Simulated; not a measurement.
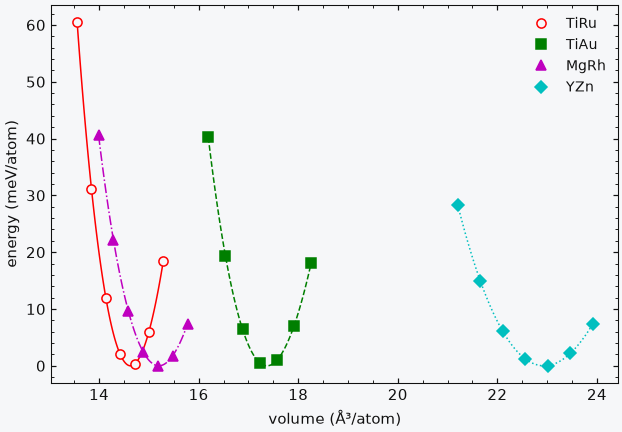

How it was computed, with an electronic-structure code: all-electron LAPW DFT, no spin polarisation; energies at scaled volumes of the given cell, shape and fractions fixed, counted from the fit's minimum, third-order Birch-Murnaghan fit. Level: PBE.

```json
{"setting": "occupations", "value": "Fermi–Dirac"}
{"setting": "smearing width", "value": "0.05 eV"}
{"setting": "potentials", "value": "all electron LAPW, scalar relativistic"}
```

Energy against volume, with one curve for each compound, for MgRh, TiAu, TiRu and YZn (all in space group Pm-3m (No. 221)).

Settings that differ: TiRu: k mesh 9×9×9; TiAu: k mesh 8×8×8; MgRh: k mesh 9×9×9; YZn: k mesh 8×8×8.

The fitted equilibrium volumes, smallest first, are TiRu 14.632, MgRh 15.202, TiAu 17.373, YZn 22.940 Å³/atom. The fitted bulk moduli, smallest first, are YZn 60.8, MgRh 115.8, TiAu 140.8, TiRu 215.6 GPa.

Limits of the calculation: spin-orbit coupling left out, heavy elements (TiAu).

Cost: 4 timed runs behind this (PBE equation of state; inputs of 2 atoms) needed 39 s to 3.2 min of wall time each, on one thread of Intel Xeon 6975P-C (Granite Rapids) or Intel Xeon at 2.5 GHz (Skylake/Cascade Lake). The hosts were shared with other jobs. The program was a development build.
